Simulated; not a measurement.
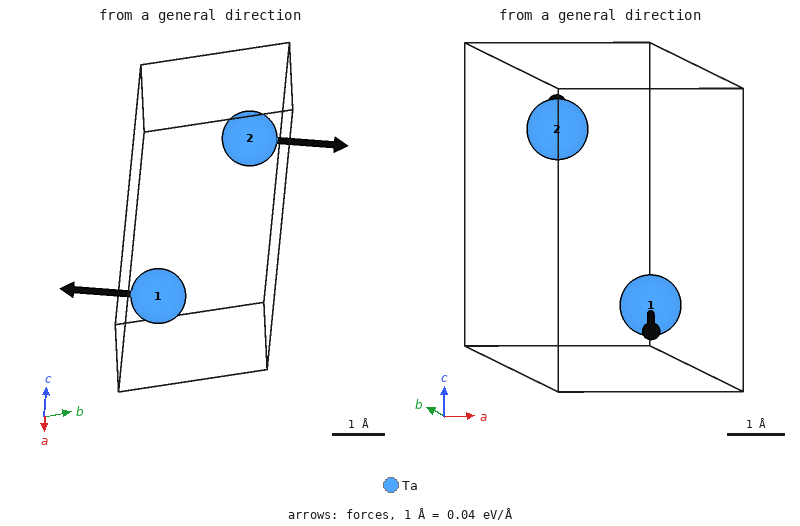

Structure drawing (spheres-only), viewed from two general directions. The edges of the cell (the run's own, in a reduced setting) are marked. The arrows are the computed forces on the atoms.

System: Ta. All computed values are from the program, DFT PBEsol, scalar-relativistic, plane waves, PAW. Settings: plane-wave cutoff 420 eV, k-points about 0.16 Å⁻¹ apart, Gaussian smearing of 0.1 eV, no spin polarisation.

Q: Is the structure at a minimum of the energy?

A: No. The atoms still feel forces of up to about 0.057 eV/Å, above a usual threshold of 0.01 to 0.03 eV/Å.

Q: Which atom feels the largest force?

A: Ta1 and Ta2, about 0.057 eV/Å.

The structure comes from a structure listed in the Materials Project, with elements exchanged, so it need not be a known form of the compound. The cell was then strained or its atoms displaced on purpose. It was run through an electronic-structure code as a DFT input.

Timing: the PBEsol single point behind this (2 atoms in its input) took 11 s on one thread (processor not recorded). Launch command: `dft run input.yaml --threads 1 --pin off --max-ram 1331MiB --backend cpu --events-out ev --progress --plain --runs-dir out`. The program was a development build.
